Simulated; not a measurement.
# Cu3Sn (Fm-3m): a series of runs

One crystal, Cu3Sn, is run at these levels: r2SCAN; tasks: single point, equation of state.

All numbers are computed with an electronic-structure code; they aren't measurements. Logs are shortened: lines on timing, memory, paths and dates and some standing lists are left out, and cuts for length are marked.

### 1 Starting point

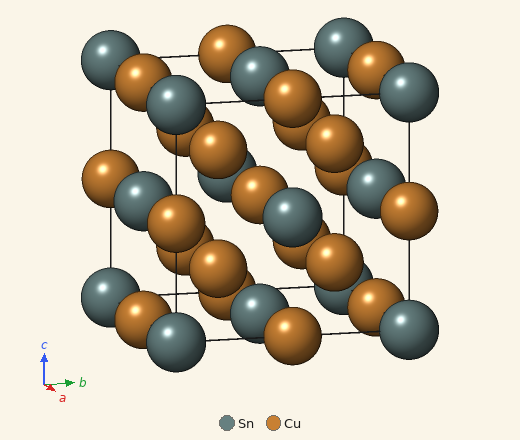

The structure, seen slightly off an axis (tin teal, copper orange).

The cell comes from a database or a generator and needn't be the stable form of this composition.

### 2 Single point, r2SCAN, 13.77 Å³/atom (volume scaled by 0.94)

Contents of input.yaml:

```yaml
crystal:
  lattice:
    - [0.0, 3.0200884628, 3.0200884628]
    - [3.0200884628, 0.0, 3.0200884628]
    - [3.0200884628, 3.0200884628, 0.0]
  atoms:
    - { symbol: Sn, position: [0.0, 0.0, 0.0] }
    - { symbol: Cu, position: [0.25, 0.25, 0.25] }
    - { symbol: Cu, position: [0.75, 0.75, 0.75] }
    - { symbol: Cu, position: [0.5, 0.5, 0.5] }
hamiltonian:
  xc: r2scan
  pseudopotentials: { kind: paw }
kpoints:
  mp_grid: { grid: [8, 8, 8] }
scf:
  occupations: { method: fermi_dirac, width: 0.05 }
output:
  forces: true
  stress: true
  eigenvalues: true
```

Potentials or basis: built-in PAW.

Command:

```console
$ dft run input.yaml --threads 2 --pin off --max-ram 5632MiB --backend cpu --events-out ev --progress --plain --runs-dir out
```

Log:

```text
Warning: RAYON_NUM_THREADS=2 ignored (pool sized by the plan → 2); use --threads N
Engine: dft, aarch64-unknown-linux-gnu
Pseudopotentials: kind: paw
Pseudopotential: Sn, paw, valence charge 14, recommended cutoff 500 eV (meta_gga), Sn.paw
Pseudopotential: Cu, paw, valence charge 19, recommended cutoff 500 eV (meta_gga), Cu.paw
Functional definition: r2SCAN
  parameter k0 = 0.174
  parameter k1 = 0.065
  parameter a1 = 4.9479
  exchange = r2scan_x(k0 = k0, k1 = k1, a1 = a1)
  correlation = r2scan_c
Crystal: 4 atoms, lattice volume = 55.092 Å³
Basis set: ecut = 500 eV, 1411 PW (Γ), exchange–correlation on 128×128×128 points (64 copies of the dense FFT grid, shifted against one another)
Bands: 43, of which v1, the nominal top of the filled ones, is band 36 counted from 1 (35 counted from 0)
Symmetry: 48 space group operations
Space group: Fm-3m (ITA 225), of the structure as read, at distance tolerance 3.8e-5 Å
k-points: 29 of 512
Non-local potential: Sn, projectors of the file, l = 0: 2, l = 1: 2, l = 2: 2, l = 3: 2
Non-local potential: Cu, projectors of the file, l = 0: 3, l = 1: 2, l = 2: 3, l = 3: 1
PAW form: soft (Blöchl's): semilocal exchange-correlation on the pseudo side does not see the compensation charge
PAW frozen core: Sn, regenerated for the run's functional (the file was generated under x = pbe(κ = 0.804, μ = 0.2195149727645171), c = pbe(β = 0.06672455060314922))
PAW frozen core: Cu, regenerated for the run's functional (the file was generated under x = pbe(κ = 0.804, μ = 0.2195149727645171), c = pbe(β = 0.06672455060314922))
PAW one-centre angular grid: Sn, 590 points (default); XC on 249 of its mesh's 2787 points in the sphere
PAW one-centre angular grid: Cu, 590 points (default); XC on 160 Gauss nodes
Initial density: superposition of atomic densities (neutral atoms: chi_scale 0, normalization atom), corrected by the library's trained network
Initial wavefunctions: pseudopotential atomic-orbital guess
Functional: x = r2scan, c = r2scan; τ floored in thin density (d = 2e-4 eV/Å³)
SCF iter   1: F=—  HF=-25932.053187 eV  |F-HF|=—  |Δ(HF+E_count)|=         —  Δρ=3.57e-2  dr2=4.08e-1  dr2_τ=4.22e-3  ethr=1.77e-3  ⟨swp⟩=6.4  Hψ=4592  notcnv=0  defer=2
preconditioner: auto → none  [insulator: Δε(μ)=0.132 eV  Ē_g=14.047 eV  σ=0.050 eV  W_gap=0.57  n_scr=14 (ndim 8)  ℏωp=34.3 eV  f_vac=0.000  D(μ)=1.27/eV (n_scr^D=8)  ε∞_Penn≈7.0]
SCF iter   2: F=—  HF=-25932.142149 eV  |F-HF|=—  |Δ(HF+E_count)|=   8.90e-2  Δρ=4.25e-2  dr2=6.20e-1  dr2_τ=3.97e-3  ethr=5.75e-4  ⟨swp⟩=2.7  Hψ=2558  notcnv=0  defer=63
SCF iter   3: F=—  HF=-25931.987101 eV  |F-HF|=—  |Δ(HF+E_count)|=   1.55e-1  Δρ=4.73e-3  dr2=7.88e-3  dr2_τ=1.55e-4  ethr=5.75e-4  ⟨swp⟩=2.0  Hψ=1975  notcnv=0  defer=63
SCF iter   4: F=—  HF=-25931.992915 eV  |F-HF|=—  |Δ(HF+E_count)|=   5.81e-3  Δρ=1.17e-2  dr2=5.40e-2  dr2_τ=1.74e-4  ethr=1.11e-5  ⟨swp⟩=2.0  Hψ=2463  notcnv=0  defer=63
SCF iter   5: F=—  HF=-25931.983697 eV  |F-HF|=—  |Δ(HF+E_count)|=   9.22e-3  Δρ=1.26e-3  dr2=7.13e-4  dr2_τ=7.90e-6  ethr=1.11e-5  ⟨swp⟩=2.1  Hψ=2155  notcnv=0  defer=63
SCF iter   6: F=—  HF=-25931.983595 eV  |F-HF|=—  |Δ(HF+E_count)|=   1.03e-4  Δρ=2.16e-4  dr2=2.62e-5  dr2_τ=1.21e-7  ethr=1.00e-6  ⟨swp⟩=1.4  Hψ=1499  notcnv=0  defer=63
SCF iter   7: F=—  HF=-25931.983598 eV  |F-HF|=—  |Δ(HF+E_count)|=   3.14e-6  Δρ=1.11e-4  dr2=3.36e-6  dr2_τ=3.21e-8  ethr=3.69e-8  ⟨swp⟩=2.0  Hψ=1775  notcnv=0  defer=63
SCF iter   8: F=-25931.983598 eV  HF=-25931.983598 eV  |F-HF|=3.42e-8  |Δ(HF+E_count)|=   3.21e-7  Δρ=1.59e-5  dr2=6.12e-8  dr2_τ=1.70e-9  ethr=1.41e-10  ⟨swp⟩=7.6  Hψ=5985  notcnv=0
SCF 1 converged in 8 iterations: F = -25931.983598 eV  dr2 = 6.12e-8
SCF converged after 8 iterations
Free energy (F): -25931.983598 eV
Harris-Foulkes:  -25931.983598 eV  (|F-HF|=3.42e-8)
Internal energy: -25931.972918 eV  (E = F + TS)
E sigma→0 (E₀):  -25931.978258 eV
Entropy (-TS):   -0.010679 eV (-2.670 meV/atom)
Fermi energy:    16.980494 eV
--- Per-component energies (eV) ---
  E_band       = -1189.105350
  E_kinetic    = 1089.698769
  E_local      = -13538.333499  (includes V_loc(G=0)·N_el)
  E_nonlocal   = 1165.761265
  E_hartree    = 6200.470529
  E_xc         = -625.155243
  E_vxc        = -477.634367  (∫ρ·V_xc dr)
  E_paw        = -9208.103155  (= ΣΔE_a)
  E_vpaw       = -1862.947044  (= ΣTr[D̂ρ^β])
  E_aug_tail   = 0.000437  (compensation charges beyond the density's cutoff)
  E_vtau       = 33.434408  (kinetic-family band-sum trace: ∫τ·v_τ [+ j·A + Jᵃ·Aᵃ] dr)
  E_ewald      = -11016.144017
  E_core_change = -0.168004  (= ΣΔE_core)
  E_smearing   = -0.010679  (= −TS)
  E_closure    = -0.000000  (closes the sum)
  Σ components = -25931.983598   (vs F -25931.983598, Δ=0.00e0)
--- Forces (eV/Å), atoms counted from 1 ---
  atom   1  Sn    -0.00000000     0.00000000     0.00000000
  atom   2  Cu     0.00000000     0.00000000     0.00000000
  atom   3  Cu    -0.00000000     0.00000000     0.00000000
  atom   4  Cu     0.00000000    -0.00000000    -0.00000000
  max |Σ_I F_I| component: 5.78e-18 eV/Å
--- Stress (GPa, compression-positive) ---
        2.867052       0.000000      -0.000000
        0.000000       2.867052      -0.000000
       -0.000000      -0.000000       2.867052
  P = ⅓ Tr σ = 2.8671 GPa (28.671 kbar)
--- Band table (eV; the first three rows and the last of 29) ---
  k-point 0: bands = ["-100.3237", "-100.3225", "-99.8385", "-56.1578", "-56.1578", "-56.1578", "-56.1520", "-56.1520", "-56.1520", "-55.6747", "-55.6747", "-55.6747", "-5.6582", "-5.6582", "-5.6582", "-5.5990", "-5.5990", "4.6170", "11.8503", "11.8503", "11.8503", "12.1766", "12.1766", "13.0061", "13.0061", "13.0061", "13.8606", "13.8606", "13.8606", "13.8690", "13.8690", "14.1219", "14.1219", "19.1434", "19.3407", "19.3407", "19.3407", "20.4632", "20.4632", "20.4632", "21.6556", "22.4232", "22.4232"]
  k-point 1: bands = ["-100.3236", "-100.3226", "-99.8385", "-56.1577", "-56.1576", "-56.1576", "-56.1522", "-56.1522", "-56.1521", "-55.6748", "-55.6747", "-55.6747", "-5.6581", "-5.6564", "-5.6564", "-5.5984", "-5.5984", "4.8202", "11.6758", "11.8299", "11.8299", "12.2712", "12.2712", "12.9799", "12.9799", "13.0057", "13.6573", "13.6998", "13.6998", "13.9779", "13.9779", "14.1085", "14.1085", "17.2804", "18.8845", "18.8845", "19.3744", "20.8882", "20.8882", "21.1878", "22.0295", "22.3130", "22.3130"]
  k-point 2: bands = ["-100.3235", "-100.3227", "-99.8385", "-56.1572", "-56.1570", "-56.1570", "-56.1529", "-56.1529", "-56.1525", "-55.6749", "-55.6746", "-55.6746", "-5.6581", "-5.6525", "-5.6525", "-5.5968", "-5.5968", "5.4145", "11.0300", "11.8285", "11.8285", "12.4595", "12.4595", "12.8502", "12.9205", "12.9205", "13.3388", "13.5004", "13.5004", "14.0094", "14.0094", "14.1078", "14.1078", "15.6122", "18.4211", "18.4211", "19.0140", "20.4070", "20.4070", "21.3599", "22.9898", "23.4096", "23.4096"]
  k-point 28: bands = ["-100.3231", "-100.3231", "-99.8385", "-56.1598", "-56.1586", "-56.1551", "-56.1551", "-56.1506", "-56.1506", "-55.6749", "-55.6749", "-55.6743", "-5.6540", "-5.6540", "-5.6339", "-5.6043", "-5.5892", "7.8797", "10.4929", "10.4929", "11.3618", "12.4357", "12.7251", "12.7251", "12.8411", "13.0411", "13.0411", "13.4033", "13.4323", "14.0404", "14.0404", "14.0755", "14.1333", "14.2824", "14.2824", "14.3244", "21.1304", "21.2873", "21.8388", "21.8388", "28.1440", "28.1440", "28.7440"]
```

It took 4.6 s on 2 threads of Arm Neoverse V2, shared host; peak memory 0.52 GiB.

Results:

```yaml
Free_energy: -25931.9836 eV
Pressure: 2.9 GPa
Band_gap_on_the_k_mesh: none (metal or under the smearing width)
```

### 3 Single point, r2SCAN, 14.07 Å³/atom (volume scaled by 0.96)

input.yaml, as its differences from that of step 2:

```diff
@@ -2,5 +2,5 @@
   lattice:
-    - [0.0, 3.0200884628, 3.0200884628]
-    - [3.0200884628, 0.0, 3.0200884628]
-    - [3.0200884628, 3.0200884628, 0.0]
+    - [0.0, 3.0413573922, 3.0413573922]
+    - [3.0413573922, 0.0, 3.0413573922]
+    - [3.0413573922, 3.0413573922, 0.0]
   atoms:
```

Potentials or basis: built-in PAW.

Command:

```console
$ dft run input.yaml --threads 2 --pin off --max-ram 5632MiB --backend cpu --events-out ev --progress --plain --runs-dir out
```

It took 4.9 s on 2 threads of Arm Neoverse V2, shared host; peak memory 0.53 GiB.

The run converged. Its results:

| Item | Value |
| --- | --- |
| Free energy | -25931.9941 eV |
| Pressure | 0.1 GPa |
| Band gap on the k mesh | none (metal or under the smearing width) |

### 4 Single point, r2SCAN, 14.36 Å³/atom (volume scaled by 0.98)

input.yaml, as its differences from that of step 3:

```diff
@@ -2,5 +2,5 @@
   lattice:
-    - [0.0, 3.0413573922, 3.0413573922]
-    - [3.0413573922, 0.0, 3.0413573922]
-    - [3.0413573922, 3.0413573922, 0.0]
+    - [0.0, 3.0623329336, 3.0623329336]
+    - [3.0623329336, 0.0, 3.0623329336]
+    - [3.0623329336, 3.0623329336, 0.0]
   atoms:
@@ -21 +21,5 @@
   eigenvalues: true
+  write_density: true
+  write_potential: true
+  elf: true
+  volumetric_format: npy
```

Command:

```console
$ dft run input.yaml --threads 2 --pin off --max-ram 5632MiB --backend cpu --events-out ev --progress --plain --runs-dir out
```

Wall time 5.9 s (2 threads of Arm Neoverse V2, shared host); peak memory 0.53 GiB.

It converged, with:

| Property | Result |
| --- | --- |
| Free energy | -25931.9856 eV |
| Pressure | -2.4 GPa |
| Band gap on the k mesh | none (metal or under the smearing width) |

### 5 Single point, r2SCAN, 14.65 Å³/atom

input.yaml, as its differences from that of step 4:

```diff
@@ -2,5 +2,5 @@
   lattice:
-    - [0.0, 3.0623329336, 3.0623329336]
-    - [3.0623329336, 0.0, 3.0623329336]
-    - [3.0623329336, 3.0623329336, 0.0]
+    - [0.0, 3.083025, 3.083025]
+    - [3.083025, 0.0, 3.083025]
+    - [3.083025, 3.083025, 0.0]
   atoms:
@@ -21,5 +21 @@
   eigenvalues: true
-  write_density: true
-  write_potential: true
-  elf: true
-  volumetric_format: npy
```

Command:

```console
$ dft run input.yaml --threads 2 --pin off --max-ram 5632MiB --backend cpu --events-out ev --progress --plain --runs-dir out
```

It took 5 s on 2 threads of Arm Neoverse V2, shared host; peak memory 0.53 GiB.

It converged, with:

```
Free energy            : -25931.9602 eV
Pressure               : -4.5 GPa
Band gap on the k mesh : none (metal or under the smearing width)
```

### 6 Single point, r2SCAN, 14.95 Å³/atom (volume scaled by 1.02)

input.yaml, as its differences from that of step 5:

```diff
@@ -2,5 +2,5 @@
   lattice:
-    - [0.0, 3.083025, 3.083025]
-    - [3.083025, 0.0, 3.083025]
-    - [3.083025, 3.083025, 0.0]
+    - [0.0, 3.1034429791, 3.1034429791]
+    - [3.1034429791, 0.0, 3.1034429791]
+    - [3.1034429791, 3.1034429791, 0.0]
   atoms:
@@ -21 +21,5 @@
   eigenvalues: true
+  write_density: true
+  write_potential: true
+  elf: true
+  volumetric_format: npy
```

Potentials or basis: built-in PAW.

Command:

```console
$ dft run input.yaml --threads 2 --pin off --max-ram 5632MiB --backend cpu --events-out ev --progress --plain --runs-dir out
```

Run time: 6.4 s. Hardware: 2 threads of Arm Neoverse V2, shared host; peak memory 0.6 GiB.

Results (log left out):

- Free energy: -25931.9200 eV
- Pressure: -6.4 GPa
- Band gap on the k mesh: none (metal or under the smearing width)

### 7 Single point, r2SCAN, 15.24 Å³/atom (volume scaled by 1.04)

input.yaml, as its differences from that of step 6:

```diff
@@ -2,5 +2,5 @@
   lattice:
-    - [0.0, 3.1034429791, 3.1034429791]
-    - [3.1034429791, 0.0, 3.1034429791]
-    - [3.1034429791, 3.1034429791, 0.0]
+    - [0.0, 3.123595771, 3.123595771]
+    - [3.123595771, 0.0, 3.123595771]
+    - [3.123595771, 3.123595771, 0.0]
   atoms:
```

Command:

```console
$ dft run input.yaml --threads 2 --pin off --max-ram 5632MiB --backend cpu --events-out ev --progress --plain --runs-dir out
```

Wall time 6.7 s (2 threads of Arm Neoverse V2, shared host); peak memory 0.6 GiB.

The run converged. Its results:

| Property | Result |
| --- | --- |
| Free energy | -25931.8670 eV |
| Pressure | -8.1 GPa |
| Band gap on the k mesh | none (metal or under the smearing width) |

### 8 Single point, r2SCAN, 15.53 Å³/atom (volume scaled by 1.06)

input.yaml, as its differences from that of step 7:

```diff
@@ -2,5 +2,5 @@
   lattice:
-    - [0.0, 3.123595771, 3.123595771]
-    - [3.123595771, 0.0, 3.123595771]
-    - [3.123595771, 3.123595771, 0.0]
+    - [0.0, 3.1434918218, 3.1434918218]
+    - [3.1434918218, 0.0, 3.1434918218]
+    - [3.1434918218, 3.1434918218, 0.0]
   atoms:
@@ -21,5 +21 @@
   eigenvalues: true
-  write_density: true
-  write_potential: true
-  elf: true
-  volumetric_format: npy
```

Command:

```console
$ dft run input.yaml --threads 2 --pin off --max-ram 5632MiB --backend cpu --events-out ev --progress --plain --runs-dir out
```

It took 5.5 s on 2 threads of Arm Neoverse V2, shared host; peak memory 0.6 GiB.

The run converged. Its results:

| Item | Value |
| --- | --- |
| Free energy | -25931.8026 eV |
| Pressure | -9.5 GPa |
| Band gap on the k mesh | none (metal or under the smearing width) |

### 9 Equation of state, r2SCAN

Potentials or basis: built-in PAW.

No new run: the results of the series are fitted here.

What came out:

```yaml
Equilibrium_volume: 14.07 Å³/atom
Bulk_modulus: 125 GPa
Pressure_derivative_of_the_bulk_modulus: 5.3
```

Energy against volume, from the lowest point:
```
volume (Å³/atom)  energy (meV/atom)
          13.773               2.64
          14.066               0.00
          14.359               2.14
          14.652               8.49
          14.945              18.53
          15.238              31.79
          15.531              47.90
```

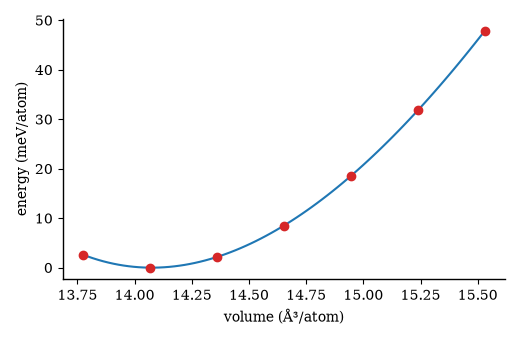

Energy against volume with the fitted curve.

Caveat: the PAW data sets were made with another functional, which shifts forces and pressure a little. Zero-point motion and thermal expansion aren't in these numbers.
